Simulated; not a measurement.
# RbO: ab initio molecular dynamics

This session takes RbO and sets out to follow short trajectories in a supercell.

The COD entry's cell or inner coordinates are ideal or old and differ from later refinements, so a difference from it is no clean test against experiment.

Method: DFT PBEsol, scalar-relativistic, plane waves, PAW.

### Step 1. The system as given

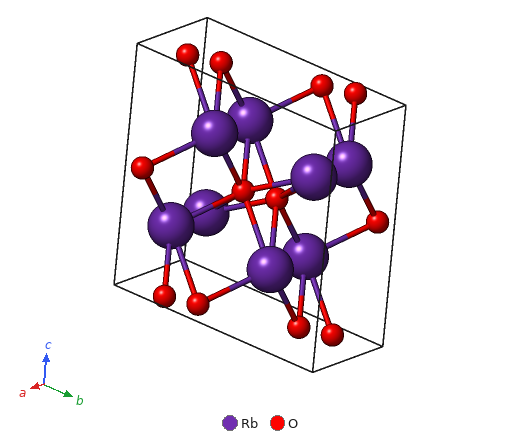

The starting structure, seen slightly off an axis (rubidium purple, oxygen red). Atoms on the faces are drawn again on the opposite ones.

Structure file:

```xyz
16
Lattice="-4.2010 5.9830 0.0000 -4.2010 -5.9830 0.0000 4.2010 0.0000 7.0750" Properties=species:S:1:pos:R:3 pbc="T T T"
Rb   -4.2010    0.0000    1.7687
Rb   -2.1005   -2.9915    5.3063
Rb    0.0000    0.0000    1.7688
Rb   -2.1005    2.9915    5.3063
Rb   -4.2010    0.0000    5.3063
Rb   -2.1005    2.9915    1.7688
Rb    0.0000    0.0000    5.3063
Rb   -2.1005   -2.9915    1.7688
O     0.0000    3.7394    7.0750
O    -2.1005    0.7479    3.5375
O    -4.2010   -2.2436    0.0000
O    -2.1005   -5.2351    3.5375
O     0.0000    2.2436    7.0750
O    -2.1005   -0.7479    3.5375
O    -4.2010   -3.7394    0.0000
O    -2.1005    5.2351    3.5375
```

No relaxation comes first: the listed cell is the starting point.

### Step 2. The perfect supercell on the trajectory's mesh

The input, input.yaml:

```yaml
crystal:
  lattice:
    - [-4.201, 5.983, 0.0]
    - [-4.201, -5.983, 0.0]
    - [4.201, 0.0, 7.075]
  atoms:
    - { symbol: Rb, position: [0.625, 0.625, 0.25] }
    - { symbol: Rb, position: [0.375, 0.875, 0.75] }
    - { symbol: Rb, position: [0.125, 0.125, 0.25] }
    - { symbol: Rb, position: [0.875, 0.375, 0.75] }
    - { symbol: Rb, position: [0.875, 0.875, 0.75] }
    - { symbol: Rb, position: [0.625, 0.125, 0.25] }
    - { symbol: Rb, position: [0.375, 0.375, 0.75] }
    - { symbol: Rb, position: [0.125, 0.625, 0.25] }
    - { symbol: O, position: [0.8125, 0.1875, 1.0] }
    - { symbol: O, position: [0.5625, 0.4375, 0.5] }
    - { symbol: O, position: [0.3125, 0.6875, 0.0] }
    - { symbol: O, position: [0.0625, 0.9375, 0.5] }
    - { symbol: O, position: [0.6875, 0.3125, 1.0] }
    - { symbol: O, position: [0.4375, 0.5625, 0.5] }
    - { symbol: O, position: [0.1875, 0.8125, 0.0] }
    - { symbol: O, position: [0.9375, 0.0625, 0.5] }
  symmetry: { detect: false }
basis:
  ecutwfc: 420
kpoints:
  mp_grid: { grid: [2, 2, 2], shift: [0.5, 0.5, 0.5] }
hamiltonian:
  xc: pbesol
scf:
  occupations: { method: gaussian, width: 0.1 }
output:
  forces: true
  stress: true
  eigenvalues: true
```

Run with:

```
> dft run input.yaml --threads 4 --pin off --max-ram 5120MiB --backend cpu --events-out ev --progress --plain --runs-dir out
```

What it wrote, shortened:

```text
Warning: RAYON_NUM_THREADS=4 ignored (pool sized by the plan → 4); use --threads N
[...]
Pseudopotentials: kind: paw
Pseudopotential: Rb, paw, valence charge 9, recommended cutoff 420 eV (normal), Rb.paw
Pseudopotential: O, paw, valence charge 6, recommended cutoff 420 eV (normal), O.paw
Functional definition: PBEsol
[...]
Crystal: 16 atoms, lattice volume = 355.654 Å³
Basis set: ecut = 420 eV, 6951 PW (Γ), exchange–correlation on 100×100×120 points (8 copies of the dense FFT grid, shifted against one another)
Bands: 76, of which v1, the nominal top of the filled ones, is band 60 counted from 1 (59 counted from 0)
Symmetry: 1 space group operations
k-points: 4 of 8 (time reversal used)
[...]
SCF iter   1: F=—  HF=-30219.069615 eV  |F-HF|=—  |Δ(HF+E_count)|=         —  Δρ=8.80e-3  dr2=2.25e-1  ethr=1.77e-3  ⟨swp⟩=8.5  Hψ=1461  notcnv=0
[...]
SCF iter   9: F=-30219.024384 eV  HF=-30219.024384 eV  |F-HF|=1.12e-9  |Δ(HF+E_count)|=   1.17e-8  Δρ=2.06e-6  dr2=1.63e-8  ethr=8.33e-11  ⟨swp⟩=10.5  Hψ=1055  notcnv=0
[...]
SCF converged after 9 iterations
Free energy (F): -30219.024384 eV
[...]
E sigma→0 (E₀):  -30219.024384 eV
Fermi energy:    6.778854 eV
[...]
--- Forces (eV/Å), atoms counted from 1 ---
  atom   1  Rb    -0.00000360    -0.00001052     0.24583105
  atom   2  Rb     0.00001064     0.00000399     0.24584560
  atom   3  Rb     0.00000362     0.00000105     0.24583231
  atom   4  Rb    -0.00001059     0.00000738     0.24584527
  atom   5  Rb    -0.00000338     0.00000086    -0.24583271
  atom   6  Rb     0.00001097     0.00000768    -0.24584538
  atom   7  Rb     0.00000328    -0.00001027    -0.24583112
  atom   8  Rb    -0.00001086     0.00000381    -0.24584546
[...]
--- Stress (GPa, compression-positive) ---
       -1.335084      -0.000000       0.000000
       -0.000000      -0.736174      -0.000000
        0.000000       0.000000      -1.456368
  P = ⅓ Tr σ = -1.1759 GPa (-11.759 kbar)
--- Band table (eV) ---
[...]
```

Wall time 5 s (4 threads of an Arm CPU, shared host); peak memory 0.76 GiB.

### Step 3. A trajectory at 800 K

48 steps of 1 fs with a Nosé–Hoover thermostat, velocities drawn for 800 K, at 1.02 times the reference volume.

Edit input.yaml of step 2 so:

```diff
@@ -2,5 +2,5 @@
   lattice:
-    - [-4.201, 5.983, 0.0]
-    - [-4.201, -5.983, 0.0]
-    - [4.201, 0.0, 7.075]
+    - [-4.2288220029, 6.0226236713, 0.0]
+    - [-4.2288220029, -6.0226236713, 0.0]
+    - [4.2288220029, 0.0, 7.1218556701]
   atoms:
@@ -22,3 +22,2 @@
     - { symbol: O, position: [0.9375, 0.0625, 0.5] }
-  symmetry: { detect: false }
 basis:
@@ -30,3 +29,5 @@
 scf:
-  occupations: { method: gaussian, width: 0.1 }
+  occupations: { method: fermi_dirac, width: 0.0689 }
+  lower_state_search: "off"
+  convergence: { dr2_threshold: 1.0e-07 }
 output:
@@ -34,2 +35,8 @@
   stress: true
-  eigenvalues: true
+md:
+  timestep: 1.0
+  n_steps: 48
+  ensemble: nvt_nose_hoover
+  temperature: 800.0
+  initial_velocities: maxwell_boltzmann
+  seed: 33341
```

Run with:

```
> dft run input.yaml --threads 4 --pin off --max-ram 5120MiB --backend cpu --events-out ev --progress --plain --runs-dir out
```

What it wrote, shortened:

```text
Warning: md: disabling space-group detection — thermal motion breaks the input geometry's symmetry, so no spatial operation reduces the k-mesh or symmetrises the density; time reversal is kept, so that k and −k are solved as one point where they differ and the mesh holds both, and exact [...]
Warning: output.stress: scf.convergence.dr2_threshold = 1e-7 eV (the SCF's general default) is looser than the 1.6e-9 eV advised for a printed stress (1e-10 eV for each atom of the cell: 16). What an SCF threshold leaves in a stress goes as its square root, and in the free energy as the [...]
Warning: RAYON_NUM_THREADS=4 ignored (pool sized by the plan → 4); use --threads N
[...]
Pseudopotentials: kind: paw
Pseudopotential: Rb, paw, valence charge 9, recommended cutoff 420 eV (normal), Rb.paw
Pseudopotential: O, paw, valence charge 6, recommended cutoff 420 eV (normal), O.paw
Functional definition: PBEsol
[...]
Crystal: 16 atoms, lattice volume = 362.767 Å³
Basis set: ecut = 420 eV, 7093 PW (Γ), exchange–correlation on 100×100×120 points (8 copies of the dense FFT grid, shifted against one another)
Bands: 76, of which v1, the nominal top of the filled ones, is band 60 counted from 1 (59 counted from 0)
Symmetry: 1 space group operations
k-points: 4 of 8 (time reversal used)
[...]
SCF iter   1: F=—  HF=-30218.999549 eV  |F-HF|=—  |Δ(HF+E_count)|=         —  Δρ=8.50e-3  dr2=2.13e-1  ethr=1.77e-3  ⟨swp⟩=7.5  Hψ=1413  notcnv=0  defer=8
[...]
md step     0: t =     0.00 fs  T =   800.0 K  F+E_penalty+E_count = -30218.95954248 eV  E_kin = 1.551120 eV  conserved = -30217.40842249 eV  P_inst = -1.3232 GPa  (9 SCF iters)
[...]
md step     1: t =     1.00 fs  T =   800.9 K  F+E_penalty+E_count = -30218.96123264 eV  E_kin = 1.552818 eV  conserved = -30217.40841413 eV  P_inst = -1.2919 GPa  (8 SCF iters)
[...]
md step     2: t =     2.00 fs  T =   799.2 K  F+E_penalty+E_count = -30218.95793761 eV  E_kin = 1.549546 eV  conserved = -30217.40839171 eV  P_inst = -1.2553 GPa  (8 SCF iters)
```

### Step 4. The output, continued: dynamics (nvt_nose_hoover) at 800 K, volume x 1.02

Output, continued, shortened:

```text
[... from here on, the SCF cycles and remarks between the steps are left out ...]
md step     3: t =     3.00 fs  T =   795.1 K  F+E_penalty+E_count = -30218.94995974 eV  E_kin = 1.541602 eV  conserved = -30217.40835730 eV  P_inst = -1.2144 GPa  (8 SCF iters)
[...]
md step    14: t =    14.00 fs  T =   667.2 K  F+E_penalty+E_count = -30218.70103421 eV  E_kin = 1.293566 eV  conserved = -30217.40827984 eV  P_inst = -0.7203 GPa  (4 SCF iters)
[...]
md step    25: t =    25.00 fs  T =   409.5 K  F+E_penalty+E_count = -30218.19609302 eV  E_kin = 0.793948 eV  conserved = -30217.40796582 eV  P_inst = -0.1725 GPa  (3 SCF iters)
[...]
md step    36: t =    36.00 fs  T =   265.3 K  F+E_penalty+E_count = -30217.90661557 eV  E_kin = 0.514382 eV  conserved = -30217.40799535 eV  P_inst = 0.3899 GPa  (4 SCF iters)
[...]
E sigma→0 (E₀):  -30217.962474 eV
Entropy (-TS):   -0.000005 eV (-0.000 meV/atom)
Fermi energy:    6.706238 eV
[...]
--- Forces (eV/Å), atoms counted from 1 ---
  atom   1  Rb     0.29912032     0.01863520    -0.17819255
  atom   2  Rb    -0.38565221     0.47215218     0.10812298
  atom   3  Rb     0.33461515     0.08453482    -0.02809559
  atom   4  Rb    -0.39124891     0.03133415    -0.13970845
  atom   5  Rb     0.14436847     0.00935832    -0.01687165
  atom   6  Rb    -0.23500679     0.17921835     0.24511865
  atom   7  Rb     0.72226781     0.08111639     0.92634188
  atom   8  Rb    -0.17909942     0.03522742     0.03708249
[...]
--- Stress (GPa, compression-positive) ---
        0.781253       0.302354       0.214269
        0.302356       0.332966       0.954322
        0.214270       0.954320       0.480998
  P = ⅓ Tr σ = 0.5317 GPa (5.317 kbar)
--- MD trajectory: 48 steps, t = 0.0 → 48.0 fs ---
  final state: T = 304.4 K   F+E_penalty+E_count = -30217.96247615 eV   E_kin = 0.590119 eV
  conserved energy: peak-to-peak 6.261e-4 eV (3.913e-5 eV/atom) over 48.0 fs
```

Wall time 3 min (4 threads of an Arm CPU, shared host); peak memory 0.83 GiB.

### Step 5. Along the run

One row in 2; energies are changes from the first frame, and the pressure holds the kinetic part:

```tsv
time (fs)	T (K)	potential (meV/atom)	conserved (meV/atom)	pressure (GPa)
0.0	800	0.0	0.00	-1.3
2.0	799	0.1	0.00	-1.3
4.0	789	1.4	0.01	-1.2
6.0	771	3.5	0.01	-1.1
8.0	749	6.2	0.02	-1.0
10.0	725	9.1	0.02	-0.9
12.0	698	12.4	0.01	-0.8
14.0	667	16.2	0.01	-0.7
16.0	631	20.6	0.01	-0.6
18.0	588	25.9	0.01	-0.5
20.0	539	31.9	0.01	-0.4
22.0	486	38.3	0.02	-0.3
24.0	434	44.7	0.03	-0.2
26.0	386	50.6	0.03	-0.1
28.0	344	55.8	0.04	0.0
30.0	311	59.9	0.04	0.1
32.0	288	62.9	0.04	0.2
34.0	273	64.8	0.03	0.3
36.0	265	65.8	0.03	0.4
38.0	262	66.3	0.02	0.5
40.0	262	66.6	0.02	0.6
42.0	263	66.6	0.02	0.6
44.0	268	66.2	0.03	0.7
46.0	281	64.9	0.04	0.7
48.0	304	62.3	0.04	0.7
```

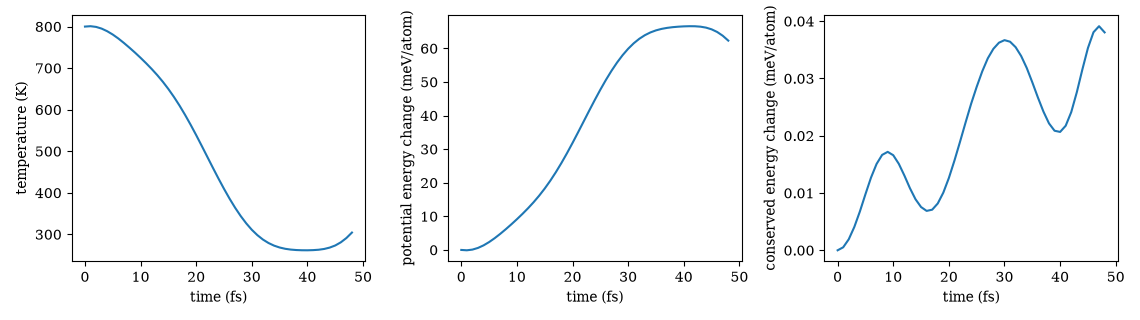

Traces against time.

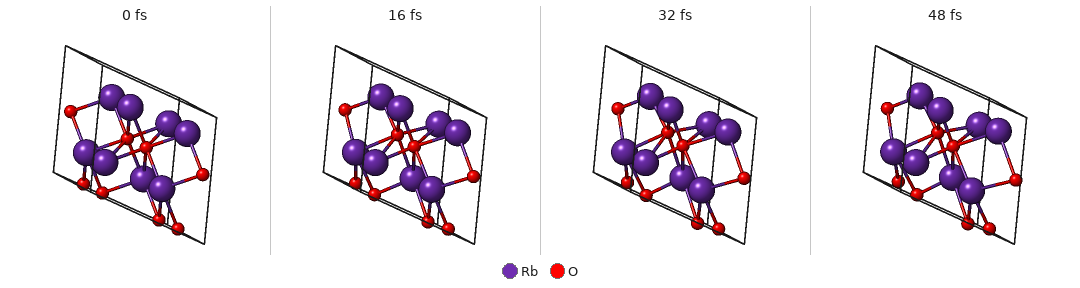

Four frames. Bonds are those of the first frame, kept until they stretch by 40 %. Each atom of the cell is drawn once.

Positions and forces at chosen times:

```xyz
16
Lattice="-4.229 6.023 0.000 -4.229 -6.023 0.000 4.229 0.000 7.122" Properties=species:S:1:pos:R:3:forces:R:3 pbc="T T T" time_fs=32.0 T_K=288
Rb   -4.181   -0.035    1.821    0.396    0.062   -0.198
Rb   -2.013   -3.067    5.368   -0.344    0.470    0.141
Rb   -0.102   -0.025    1.787    0.328    0.048    0.061
Rb   -2.046    3.060    5.442   -0.218    0.024    0.035
Rb   -4.256    0.031    5.301    0.157    0.048   -0.024
Rb   -2.159    3.004    1.700   -0.191    0.129    0.057
Rb   -0.090    0.007    5.208    0.768    0.051    1.137
Rb   -2.057   -3.109    1.771   -0.126    0.052   -0.100
O    -0.031    3.791    7.139   -0.061    0.190    0.098
O    -1.909    0.633    3.578   -0.870    0.463   -0.195
O    -4.534   -2.155   -0.044    0.826   -0.073    0.410
O    -2.346   -5.044    3.891    1.086   -1.091   -1.046
O     0.080    2.324    6.914   -0.345   -0.219    0.437
O    -1.974   -0.814    3.906   -0.791   -0.290   -1.011
O    -4.337   -3.625    0.180    0.305   -0.197   -0.144
O    -1.923    5.599    3.403   -0.919    0.333    0.341
16
Lattice="-4.229 6.023 0.000 -4.229 -6.023 0.000 4.229 0.000 7.122" Properties=species:S:1:pos:R:3:forces:R:3 pbc="T T T" time_fs=48.0 T_K=304
Rb   -4.143   -0.050    1.837    0.299    0.019   -0.178
Rb   -1.975   -3.080    5.387   -0.386    0.472    0.108
Rb   -0.143   -0.035    1.796    0.335    0.085   -0.028
Rb   -2.019    3.087    5.497   -0.391    0.031   -0.140
Rb   -4.264    0.049    5.277    0.144    0.009   -0.017
Rb   -2.188    3.006    1.659   -0.235    0.179    0.245
Rb   -0.110    0.012    5.176    0.722    0.081    0.926
Rb   -2.033   -3.156    1.760   -0.179    0.035    0.037
O    -0.058    3.818    7.164    0.030   -0.219   -0.024
O    -1.970    0.621    3.557   -0.775   -0.049    0.040
O    -4.527   -2.121    0.012    0.802   -0.160    0.303
O    -2.274   -5.042    3.894    0.235    1.369    0.134
O     0.051    2.337    6.898   -0.217    0.145    0.502
O    -2.041   -0.855    3.887   -0.542    0.319   -0.989
O    -4.335   -3.592    0.246    0.337   -0.182   -0.274
O    -1.979    5.731    3.354   -0.178   -2.135   -0.646
```

Pair distribution functions g(r) over the second half, up to half the cell's height:

```tsv
r (Å)	O-O	O-Rb
1.35	0.0	0.0
1.45	9.1	0.0
1.55	7.1	0.0
1.65	0.0	0.0
1.75	0.0	0.0
1.85	0.0	0.0
1.95	0.0	0.0
2.05	0.0	0.0
2.15	0.0	0.0
2.25	0.0	0.0
2.35	0.0	0.0
2.45	0.0	1.3
2.55	0.0	3.0
2.65	0.0	3.0
2.75	0.0	3.7
2.85	0.0	5.3
2.95	0.0	3.7
3.05	0.0	3.1
```

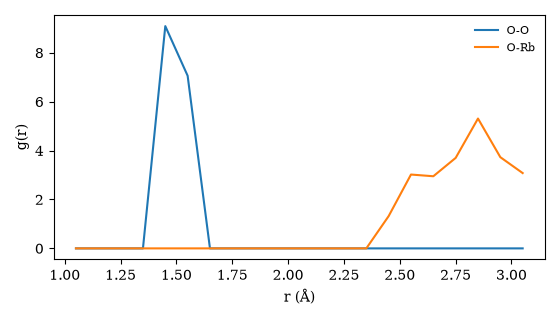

Pair distribution functions, second half of the run.

### Step 6. Summary of results

| quantity | value |
| --- | --- |
| mean temperature, second half (800 K run) | 300 K, spread 49 K |
| mean pressure, second half (800 K run) | 0.3 GPa |
| mean potential energy above the perfect cell (800 K run) | 66 meV/atom |
| mean square move, first to last frame (800 K run) | O 0.10, Rb 0.03 Å² |
| largest change of the conserved energy (800 K run) | 0.04 meV/atom |

What this shows: Over the second half of the 800 K run the temperature averages 300 K, with a standard deviation of 49 K. The conserved energy moves by 0.04 meV/atom, 0.0 % of the kinetic energy at the starting temperature, which is small. Among the stored frames no atom gets farther than 0.5 Å from its first place (drift of the whole removed), against a shortest distance of 1.51 Å, so within this short run the atoms stay near their sites. Runs this short are not equilibrated, so the means are rough.
